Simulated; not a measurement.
System: ZnF$_{2}$.

Input file:

```
crystal:
  lattice:
    - [4.7048, 0.0, 0.0]
    - [0.0, 4.7048, 0.0]
    - [0.0, 0.0, 3.1338]
  atoms:
    - { symbol: Zn, position: [0.0, 0.0, 0.0] }
    - { symbol: Zn, position: [0.5, 0.5, 0.5] }
    - { symbol: F, position: [0.3024, 0.3024, 0.0] }
    - { symbol: F, position: [0.1976, 0.8024, 0.5] }
    - { symbol: F, position: [0.6976, 0.6976, 0.0] }
    - { symbol: F, position: [0.8024, 0.1976, 0.5] }
basis:
  ecutwfc: 420
kpoints:
  mp_grid: { grid: [6, 6, 8] }
hamiltonian:
  xc: pbe
scf:
  occupations: { method: gaussian, width: 0.02 }
output:
  forces: true
  stress: true
  eigenvalues: true
  write_density: true
  write_potential: true
  elf: true
  volumetric_format: npy
relax:
  adjacent_minimum: "off"
  f_tol: 0.005
  max_steps: 80
  cell: { stress_tol: 0.05 }
```

Run with:

```sh
dft run input.yaml --threads 1 --pin off --max-ram 2560MiB --backend cpu --events-out ev --progress --plain --runs-dir out
```

Below, planes, directions and counts refer to the conventional cell (a = 4.80 Å, b = 4.80 Å, c = 3.18 Å, α = 90.00°, β = 90.00°, γ = 90.00°).

The fields are those of the run's last geometry, not of the input's.

Space group P4₂/mnm.

Level of theory: DFT PBE, scalar-relativistic, plane waves, PAW.

Question: What can the converged valence pseudo-density and electron localisation function tell about the bonding?

Answer: Zn–F (2.07 Å): the density is about 0.41 e/Å³ at the midpoint; the ELF peaks at about 0.80 in the valence shell of F, 0.6 Å from its nucleus, and is about 0.15 at the midpoint; no localised pair shows between them.

Question: Metal or insulator at this level of theory?

Answer: It is gapped, with a Kohn–Sham gap of 3.5 eV at the computed k-points (the band edges may lie off the mesh, which would make the gap smaller).

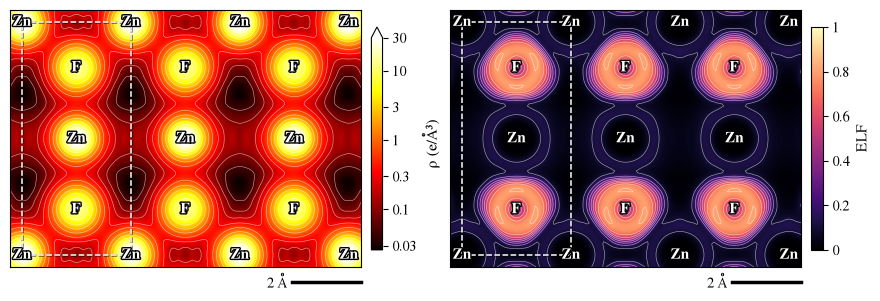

Computed valence pseudo-density and electron localisation function on the (110) plane of the conventional cell, in this order. 
